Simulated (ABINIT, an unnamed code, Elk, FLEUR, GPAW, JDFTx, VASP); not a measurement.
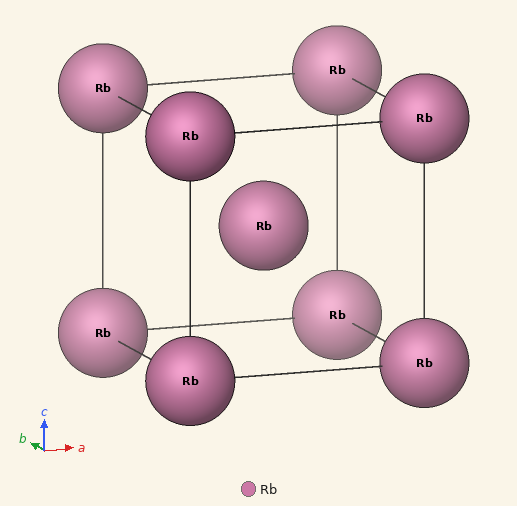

Rb, body-centred cubic (W type), space group Im-3m (No. 229), a = 5.605 Å, b = 5.605 Å, c = 5.605 Å, α = 90.00°, β = 90.00°, γ = 90.00° (88.04 Å³/atom). Crystal structure, spheres-only style, seen slightly off an axis. Lines trace the edges of the conventional unit cell. The cell is a measured structure from the Crystallography Open Database.

The cell was scaled uniformly, at fixed shape and fractional positions, in eight programs or potential sets. Alike in all runs: functional PBE; k mesh 7 × 7 × 7 on the run's cell of 1 atom; occupations fermi-dirac, width 0.05 eV; no spin polarisation; no spin-orbit coupling.

Energies from Elk (all-electron):

```tsv
volume (Å³/atom)	E − E(lowest point) (meV/atom)
82.761	7.27
84.522	4.30
86.283	2.16
88.043	0.77
89.804	0.07
91.565	0.00
93.326	0.50
```

What equilibrium volume and bulk modulus do these points give?

V0 = 90.89 Å³/atom (a0 = 5.665 Å), B0 = 2.8 GPa and B0′ = 3.7. V0 lies 3.2 % above the volume of the cell as given.

The same fit in all programs:

```tsv
program	V0 (Å³/atom)	a0 (Å)	B0 (GPa)	B0′
Elk (all-electron)	90.89	5.665	2.8	3.7
ABINIT (JTH PAW PBE v2.0)	91.22	5.672	2.7	4.6
JDFTx (PseudoDojo 0.5 standard with smoothed tails)	90.87	5.664	2.8	3.9
GPAW (PAW data 1.2.1)	90.94	5.666	2.8	3.1
FLEUR (all-electron)	?	?	?	?
unnamed code (unnamed-code PAW soft_1)	90.90	5.665	2.8	3.8
VASP (PBE potentials, release 64 Rb_sv)	90.91	5.665	2.8	3.8
unnamed-code LAPW (all-electron)	90.89	5.665	2.8	3.9
```

Estimate the row of FLEUR (all-electron).

V0 = 90.89 Å³/atom, a0 = 5.665 Å, B0 = 2.8 GPa and B0′ = 3.8. The other rows span 90.87 to 91.22 Å³/atom and 2.7 to 2.8 GPa.

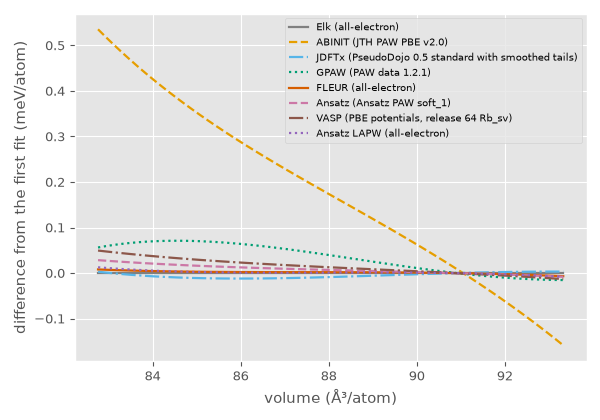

Each fitted curve, counted from its own minimum, less that of Elk (all-electron). With one functional throughout, the spread comes from potentials, basis sets and numerical settings; B0′ is uncertain by a few tenths over so narrow a range. That of ABINIT (JTH PAW PBE v2.0) lies further off, for reasons not traced.

Wall-clock times, where recorded: PBE equation of state in the unnamed code (2 runs), 6.4 to 7.5 s each on one thread. They ran on various Arm Neoverse and Intel Xeon processors. Each time covers all that its run computed. The hosts were shared, and the unnamed code was a development build.
